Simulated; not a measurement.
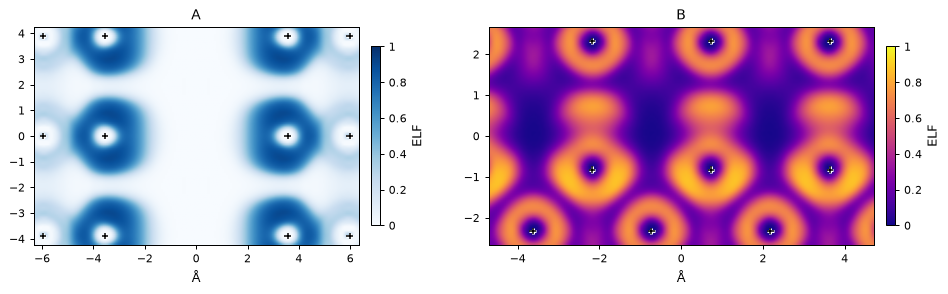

The ELF of 2 systems, each on a plane through atoms (crosses mark nuclei in the plane).

The calculation used DFT, PBEsol, plane waves, PAW.

System 1: WN2, the (101) plane of the conventional cell. Space group P-6m2; a cell that goes back to a database of computed crystals (as listed there, or changed since), not necessarily the ambient phase; started from the database structure prototype, which need not be the ambient phase; computed pressure about −4 GPa in this cell.

```
W N
1.0
     2.91002    0.00000    0.00000
    -1.45501    2.52015    0.00000
     0.00000    0.00000    3.89282
W N
1 2
Direct
  0.66667 0.33333 0.50000
  0.00000 0.00000 0.81805
  0.00000 0.00000 0.18195
```

System 2: Ba2GeS4, the (100) plane of the conventional cell. Space group Cmmm; a cell that goes back to a database of computed crystals (as listed there, or changed since), not necessarily the ambient phase; started from the Li2MnBr4-65 prototype, which need not be the ambient phase.

```cif
data_structure
_symmetry_space_group_name_H-M 'P 1'
_symmetry_Int_Tables_number 1
_cell_length_a 9.3373
_cell_length_b 11.9517
_cell_length_c 3.8981
_cell_angle_alpha 90.000
_cell_angle_beta 90.000
_cell_angle_gamma 90.000
_cell_volume 435.01
loop_
_atom_site_label
_atom_site_type_symbol
_atom_site_fract_x
_atom_site_fract_y
_atom_site_fract_z
_atom_site_occupancy
Ba1 Ba 0.25000 0.75000 0.50000 1
Ba2 Ba 0.75000 0.25000 0.50000 1
Ba3 Ba 0.25000 0.25000 0.50000 1
Ba4 Ba 0.75000 0.75000 0.50000 1
Ge1 Ge 0.00000 0.00000 0.00000 1
Ge2 Ge 0.50000 0.50000 0.00000 1
S1 S 0.32454 0.50000 0.50000 1
S2 S 0.82454 0.00000 0.50000 1
S3 S 0.17546 0.00000 0.50000 1
S4 S 0.67546 0.50000 0.50000 1
S5 S 0.00000 0.20222 0.00000 1
S6 S 0.50000 0.70222 0.00000 1
S7 S 0.00000 0.79778 0.00000 1
S8 S 0.50000 0.29778 0.00000 1
```

**Which map belongs to which system?**

Panel A is system 2, Ba2GeS4: the plane holds Ge and S. Ge–S (2.42 Å): the ELF peaks at about 0.85 in the valence shell of S, 0.8 Å from its nucleus, and is about 0.70 at the midpoint. Panel B is system 1, WN2: the plane holds W and N. W–N (2.09 Å): the ELF peaks at about 0.85 in the valence shell of N, 0.7 Å from its nucleus, and is about 0.25 at the midpoint.

Wall-clock times: PBEsol single point (3 atoms), 1.5 s on 4 threads of Arm Neoverse N1; PBEsol relaxation (7 atoms), 56 s on 4 threads of Arm Neoverse V1. Launch command: `dft run input.yaml --threads 4 --pin off --max-ram 4608MiB --backend cpu --events-out ev --progress --plain --runs-dir out`. The times give a sense of scale, and aren't a controlled comparison. The hosts were shared, and the program was a development build.
